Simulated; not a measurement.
## Field-gradient calculation, with input and output: Rh

Rh (R-3m, 1 atom in the cell), computed with DFT, LDA, PAW with the program's default frozen-core files, scalar-relativistic, no spin polarisation.

The structure derives from an entry of the Crystallography Open Database. It belongs to a series of runs on one base structure; here: equal xy, yz and zx shear strains of +2 %, PAW files. Figures and captions count atoms from 1; the log counts them from 0 in places.

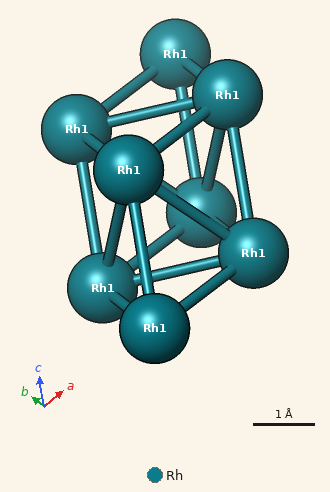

The input geometry (ball-and-stick view of the reduced cell, seen slightly off an axis; atoms are numbered from 1 in the order of the input). An atom can appear more than once, as a periodic image.

### The input
```yaml
crystal:
  lattice:
    - [0.038031, 1.9205655, 1.9205655]
    - [1.9205655, 0.038031, 1.9205655]
    - [1.9205655, 1.9205655, 0.038031]
  atoms:
    - { symbol: Rh, position: [0.0, 0.0, 0.0] }
kpoints:
  mp_grid: { grid: [16, 16, 16] }
scf:
  occupations: { method: fermi_dirac, width: 0.03 }
hamiltonian:
  xc: lda
  pseudopotentials: { kind: paw }
output:
  forces: true
  stress: true
  eigenvalues: true
  efg: { contact_densities: true }
  write_density: true
  write_potential: true
  elf: true
  volumetric_format: npy
```

Machine: 1 thread of Intel Xeon (Granite Rapids), 64 GiB of memory available, shared host.

Command:
```bash
dft run input.yaml --threads 1 --pin off --max-ram 3072MiB --backend cpu --events-out ev --progress --plain --runs-dir out
```

### Log
```
Rh: output.efg is read without spin–orbit coupling, which moves field gradients at and beside such atoms by some per cent and up to a factor of two; PAW files take it under magnetization.noncollinear and magnetization.spin_orbit
Engine: dft, x86_64-unknown-linux-gnu
Pseudopotentials: kind: paw
Pseudopotential: Rh, paw, valence charge 17, recommended cutoff 420 eV (normal), Rh.paw
Functional definition: SPW92
  exchange = slater_x
  correlation = pw_c
Crystal: 1 atoms, lattice volume = 13.748 Å³
Basis set: ecut = 420 eV, 271 PW (Γ)
Bands: 13, of which v1, the nominal top of the filled ones, is band 9 counted from 1 (8 counted from 0)
Symmetry: 12 space group operations
Space group: R-3m (ITA 166), of the structure as read, at distance tolerance 2.4e-5 Å
k-points: 417 of 4096
Non-local potential: Rh, projectors of the file, l = 0: 3, l = 1: 2, l = 2: 2, l = 3: 1
PAW form: soft (Blöchl's): semilocal exchange-correlation on the pseudo side does not see the compensation charge
PAW frozen core: Rh, regenerated for the run's functional, and the local potential with it (the file was generated under x = pbe(κ = 0.804, μ = 0.2195149727645171), c = pbe(β = 0.06672455060314922))
PAW one-centre angular grid: Rh, 590 points (default); XC on 64 Gauss nodes
Initial density: superposition of atomic densities (neutral atoms: chi_scale 0, normalization atom), corrected by the library's trained network
Initial wavefunctions: pseudopotential atomic-orbital guess
Functional: x = slater, c = lda
SCF iter   1: F=—  HF=-6278.624013 eV  |F-HF|=—  |Δ(HF+E_count)|=         —  Δρ=1.09e-2  dr2=9.15e-3  ethr=1.77e-3  ⟨swp⟩=5.0  Hψ=30085  notcnv=0
preconditioner: auto → none  [metal: Δε(μ)=0.002 eV  Ē_g=13.973 eV  σ=0.030 eV  W_gap=0.02  n_scr=2 (ndim 8)  ℏωp=30.0 eV  f_vac=0.000  D(μ)=1.49/eV (n_scr^D=14)  sad-step TF]
SCF iter   2: F=—  HF=-6278.621932 eV  |F-HF|=—  |Δ(HF+E_count)|=   2.08e-3  Δρ=4.88e-3  dr2=1.20e-3  ethr=5.38e-5  ⟨swp⟩=2.1  Hψ=10756  notcnv=0  defer=23
SCF iter   3: F=—  HF=-6278.621409 eV  |F-HF|=—  |Δ(HF+E_count)|=   5.24e-4  Δρ=9.91e-4  dr2=2.57e-5  ethr=7.09e-6  ⟨swp⟩=2.2  Hψ=6768  notcnv=0  defer=23
SCF iter   4: F=—  HF=-6278.621396 eV  |F-HF|=—  |Δ(HF+E_count)|=   1.29e-5  Δρ=1.45e-4  dr2=1.27e-6  ethr=1.51e-7  ⟨swp⟩=2.1  Hψ=7832  notcnv=0  defer=23
iter 5 did not close the SCF: its close was put off for the readings that it lacked (scf_convergence_deferred on its scf_iter line)
SCF iter   5: F=-6278.621395 eV  HF=-6278.621395 eV  |F-HF|=7.08e-9  |Δ(HF+E_count)|=   3.21e-7  Δρ=2.55e-5  dr2=2.15e-8  ethr=7.48e-9  ⟨swp⟩=2.5  Hψ=8802  notcnv=0  defer=23
SCF iter   6: F=-6278.621395 eV  HF=-6278.621395 eV  |F-HF|=6.73e-11  |Δ(HF+E_count)|=   3.39e-9  Δρ=2.63e-6  dr2=4.93e-10  ethr=1.27e-10  ⟨swp⟩=5.8  Hψ=28266  notcnv=0
SCF 1 converged in 6 iterations: F = -6278.621395 eV  dr2 = 4.93e-10
  greatest PAW one-centre occupation: 1.000 electrons in one spin orbital (limit 2), on the Rh atom at site 0 (counted from 0), in its partial waves of l = 0
SCF converged after 6 iterations
Free energy (F): -6278.621395 eV
Harris-Foulkes:  -6278.621395 eV  (|F-HF|=6.73e-11)
Internal energy: -6278.617000 eV  (E = F + TS)
E sigma→0 (E₀):  -6278.619198 eV
Entropy (-TS):   -0.004396 eV (-4.396 meV/atom)
Fermi energy:    22.060576 eV
--- Per-component energies (eV) ---
  E_band       = -90.070297
  E_kinetic    = 573.325346
  E_local      = -1568.475586  (includes V_loc(G=0)·N_el)
  E_nonlocal   = 360.217117
  E_hartree    = 548.504488
  E_xc         = -220.631536
  E_vxc        = -278.179183  (∫ρ·V_xc dr)
  E_paw        = -3463.785068  (= ΣΔE_a)
  E_vpaw       = -273.968797  (= ΣTr[D̂ρ^β])
  E_aug_tail   = 0.000741  (compensation charges beyond the density's cutoff)
  E_ewald      = -2508.394984
  E_core_change = 0.622482  (= ΣΔE_core)
  E_smearing   = -0.004396  (= −TS)
  E_closure    = 0.000000  (closes the sum)
  Σ components = -6278.621395   (vs F -6278.621395, Δ=0.00e0)
--- Forces (eV/Å), atoms counted from 1 ---
  atom   1  Rh     0.00000000    -0.00000000    -0.00000000
  max |Σ_I F_I| component: 3.29e-32 eV/Å
--- Stress (GPa, compression-positive) ---
      -10.821013      -3.716438      -3.716438
       -3.716438     -10.821013      -3.716438
       -3.716438      -3.716438     -10.821013
  P = ⅓ Tr σ = -10.8210 GPa (-108.210 kbar)
--- PAW observables at the nuclei: V_zz in 10²¹ V/m², potentials from the cell's mean, atoms counted from 1 ---
  atom   1  Rh V_zz =    +0.038304   η = 0.0000   by run symmetry: allowed
            electrostatic potential = -7029.681465 V   contact ρ = 786617.430985 e/Å³
--- Band table (eV; the first three rows and the last of 417) ---
  k-point 0: bands = ["-56.6615", "-24.1947", "-24.1828", "-24.1828", "14.0134", "18.7186", "19.0681", "19.0681", "21.1008", "21.1008", "37.8408", "42.5439", "43.4548"]
  k-point 1: bands = ["-56.6570", "-24.2144", "-24.1968", "-24.1874", "14.1737", "18.7683", "19.0057", "19.1420", "21.0590", "21.0613", "38.0765", "42.3915", "43.0158"]
  k-point 2: bands = ["-56.6442", "-24.2992", "-24.2076", "-24.2006", "14.6277", "18.7640", "18.9883", "19.3328", "20.9733", "20.9798", "38.6898", "40.8542", "43.5906"]
  k-point 416: bands = ["-56.5616", "-24.8805", "-24.2690", "-24.2690", "15.8790", "18.9359", "18.9359", "22.4543", "22.5944", "22.5944", "30.1656", "37.6446", "43.3728"]
```

### File rho_z.tsv
```
# z_ang	rho[e/angstrom^3]
# format = dft-planar-average/11
# lattice	0.038031000	1.920565500	1.920565500
# lattice	1.920565500	0.038031000	1.920565500
# lattice	1.920565500	1.920565500	0.038031000
# sites	1
# site	45	0.000000000	0.000000000	0.000000000
0.000000	2.496546e0
0.135818	2.414193e0
0.271636	2.179225e0
0.407453	1.830681e0
0.543271	1.433693e0
0.679089	1.057601e0
0.814907	7.498212e-1
0.950725	5.332084e-1
1.086542	4.068718e-1
1.222360	3.472580e-1
1.358178	3.301148e-1
1.493996	3.472580e-1
1.629814	4.068718e-1
1.765631	5.332084e-1
1.901449	7.498212e-1
2.037267	1.057601e0
2.173085	1.433693e0
2.308903	1.830681e0
2.444720	2.179225e0
2.580538	2.414193e0
```

### File v_z.tsv
```
# z_ang	v_es[eV]	v_tot[eV]
# format = dft-planar-average/11
# xc	lda
# density_cutoff_ev	1680
# datasets	Rh=:simpson_from_first_knot:soft:shift=-1665270
# lattice	0.038031000	1.920565500	1.920565500
# lattice	1.920565500	0.038031000	1.920565500
# lattice	1.920565500	1.920565500	0.038031000
# sites	1
# site	45	0.000000000	0.000000000	0.000000000
0.000000	-4.012642e0	-2.096363e1
0.135818	-3.372914e0	-2.018561e1
0.271636	-1.512804e0	-1.792203e1
0.407453	1.401562e0	-1.437391e1
0.543271	5.113173e0	-9.857037e0
0.679089	9.263919e0	-4.808810e0
0.814907	1.339304e1	2.185280e-1
0.950725	1.699193e1	4.623618e0
1.086542	1.962971e1	7.893755e0
1.222360	2.111089e1	9.774610e0
1.358178	2.155315e1	1.035297e1
1.493996	2.111089e1	9.774610e0
1.629814	1.962971e1	7.893755e0
1.765631	1.699193e1	4.623618e0
1.901449	1.339304e1	2.185280e-1
2.037267	9.263919e0	-4.808810e0
2.173085	5.113173e0	-9.857037e0
2.308903	1.401562e0	-1.437391e1
2.444720	-1.512804e0	-1.792203e1
2.580538	-3.372914e0	-2.018561e1
```

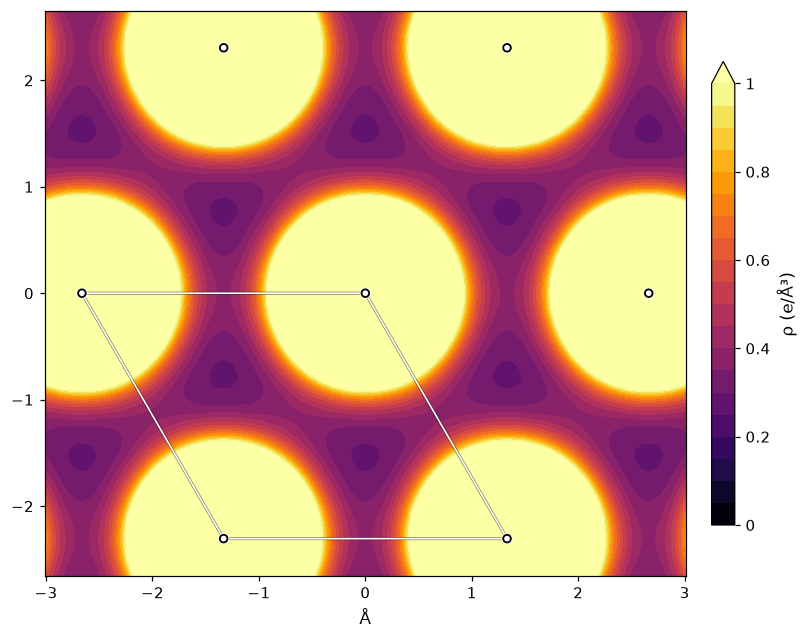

Valence pseudo-density on the (001) plane of the conventional cell. Circles mark the nuclei in the plane (Rh). The section cuts through Rh sites. Rh–Rh (2.66 Å): ρ is about 0.39 e/Å³ halfway. Away from the nuclei the density in this plane falls to 0.29 e/Å³ at its lowest. The fields are those of the smooth PAW valence density.

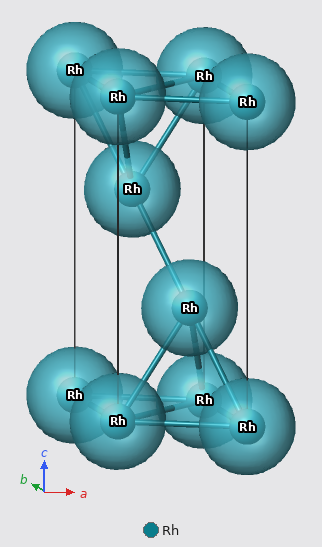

Isosurface of the valence charge density (pseudo) at 0.8 e/Å³ (cyan), seen slightly off an axis. Sticks mark near contacts. The outline is the cell set on symmetry axes. At this value the density breaks into separate islands; it holds about 80 % of the electrons treated as valence (semicore included). It is pinched off along the Rh–Rh (2.66 Å) and Rh–Rh (2.72 Å) contacts. On the grid the lowest density along these lines, outside the cores, is 0.39 e/Å³ (Rh–Rh, 2.66 Å) and 0.35 e/Å³ (Rh–Rh, 2.72 Å).

### Summary

| quantity | value |
| --- | --- |
| outcome | converged |
| space group (tolerance 0.01 Å) | R-3m (166) |
| electrons treated | 17 |
| free energy | −6278.6214 eV |
| Fermi energy | 22.061 eV |
| pressure | −10.82 GPa |
| field gradient V_zz (10²¹ V/m²) | Rh 0.0383 |
| largest force (length of the vector) | under 0.001 eV/Å |
| wall time | 3.6 s |
| peak memory | 0.44 GiB |

### Remarks

The program warns: the field gradients leave out spin–orbit coupling. The cell is under a tension of 10.8 GPa at this level, so it is not at its volume of zero pressure.
